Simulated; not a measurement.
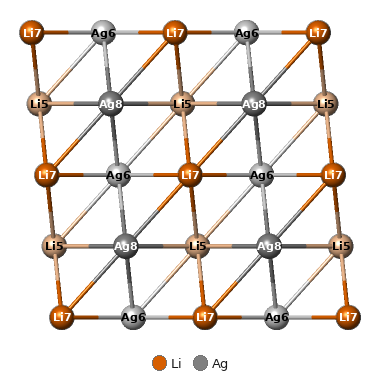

The system is CO on a LiAg(110) slab cut from the I4_1/amd phase, its upper half relaxed before the scan (8 atoms of substrate and one adsorbate in a 1 × 1 cell); the picture shows it without the atoms that are moved over the map. 
- CO (O end down) is moved over the surface cell at a fixed height above a rigid substrate; the origin of the map has the adsorbate above Li7; the height is held at 3.20 Å.
- Places are given modulo a cell vector. The map is drawn in real space over the plane of the surface.
- The scan uses a 4 × 4 grid; 10 points were computed and 6 follow by symmetry.
- Energies are in meV, from the lowest grid point.
- With one adsorbate in each 1 × 1 cell, its nearest image is 4.4 Å away, so neighbouring adsorbates interact. At a fixed height the lowest place need not be the adsorption site. The runs have no spin polarisation; a magnetic state may lie lower.
- These are results of an electronic-structure code, DFT PBE+D3(BJ), scalar-relativistic, plane waves, PAW, not measurements. Settings: cutoff 420 eV, k-mesh 6×6×1, gaussian smearing 0.1 eV, no spin polarisation.

Range: position of O9 along the first surface vector from 0.00 to 0.75; position of O9 along the second surface vector from 0.00 to 0.75.

Predict the map.

Answer. The lowest grid point is at the top site over a surface Li atom, (0/4, 0/4) of the cell vectors. The highest grid point, the top site over a surface Ag atom, (2/4, 2/4) of the cell vectors, lies 55.7 meV above the lowest.

| second ↓, first → | 0/4 | 1/4 | 2/4 | 3/4 |
| --- | --- | --- | --- | --- |
| 3/4 | 15.1 | 30.1 | 43.6 | 28.9 |
| 2/4 | 28.9 | 41.9 | 55.7 | 41.9 |
| 1/4 | 15.1 | 28.9 | 43.6 | 30.1 |
| 0/4 | 0.0 | 16.5 | 31.7 | 16.5 |

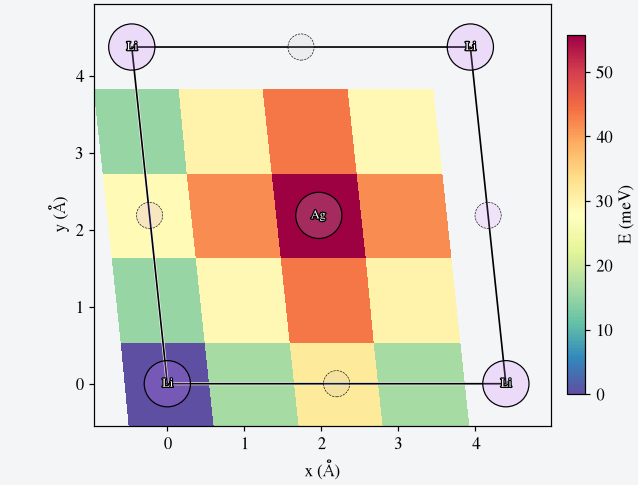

The picture shows one coloured cell a grid point, labelled circles for the atoms of the top layer and small ones for the second layer, the outline of one cell of the plane.

The whole map (10 points run) took 9.1 min on 1 thread of Arm Neoverse V1, with other jobs on the host.
